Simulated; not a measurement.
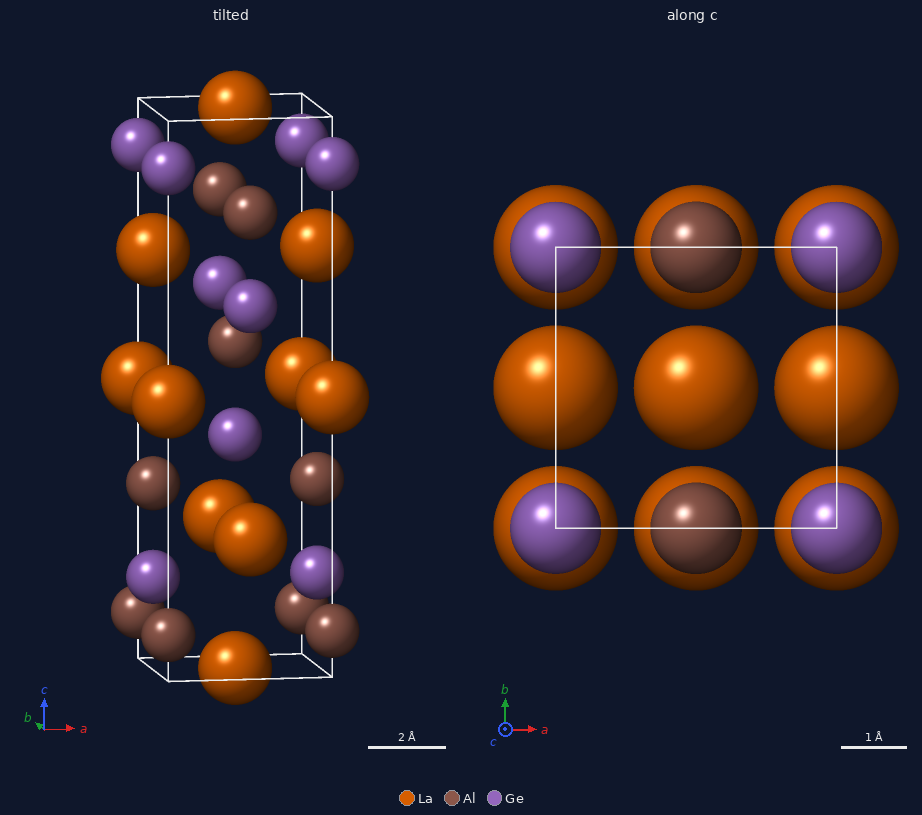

Spheres-only drawing of the structure, looking slightly off an axis and along the c axis. The edges of the conventional unit cell are marked. Cell: a = 4.37 Å, b = 4.37 Å, c = 14.85 Å, α = 90.00°, β = 90.00°, γ = 90.00°.

The structure was taken from a structure as deposited in the Crystallography Open Database. Earlier steps of the study, as a rule a relaxation of our own, may have changed the cell and positions, so they can lie some per cent off the listed ones. An electronic-structure calculation with the program was run on it.

**What structure is drawn here?**

The solid is LaAlGe. The lattice is body-centred tetragonal and the space group I4_1md (No. 109). There are 12 atoms in the cell: 4 La, 4 Al, 4 Ge. Around each La lie six Al and six Ge (about 3.3 Å to Al, 3.3 Å to Ge). Each Al atom is coordinated by six La and three Ge (about 3.3 Å to La, 2.5 Å to Ge). Each Ge has six La and three Al (about 3.3 Å to La, 2.5 Å to Al).

Computational set-up: unnamed code, DFT PBE, scalar-relativistic, plane waves, PAW, a cutoff energy of 420 eV, k-points about 0.20 Å⁻¹ apart, Gaussian smearing of 0.05 eV, no spin polarisation.

**What does the calculation say: metal or gapped?**

No gap: in this calculation bands cross the Fermi level.

**What does a Bader analysis give?**

La +1.24 e; Al +0.81 e; Ge -2.05 e.

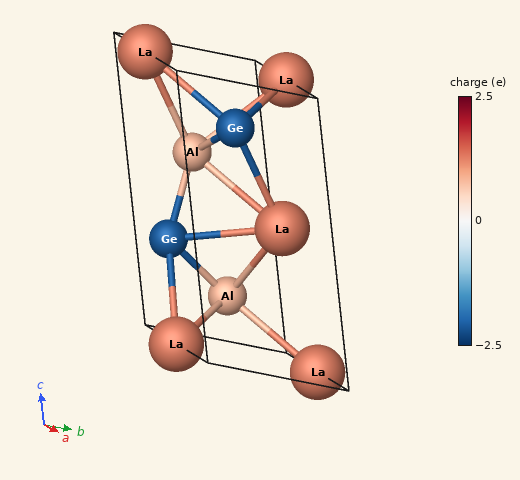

The atoms coloured by those charges. The run's cell of 6 atoms is drawn in a reduced setting, so axes and origin can differ from the first picture.

**Is the structure relaxed at this level of theory?**

Yes. All forces vanish to within 0.01 eV/Å. The pressure is 0.0 GPa, close to zero.

A run of the PBE single point behind this (6 atoms in its input) needed 89 s of wall time on 4 threads of AMD EPYC 7R43 (Zen 3), with a peak memory of 1.5 GiB. Launch command: `dft run input.yaml --threads 4 --pin off --max-ram 8192MiB --backend cpu --events-out ev --progress --plain --runs-dir out`. The host was shared with other jobs. The program was a development build.
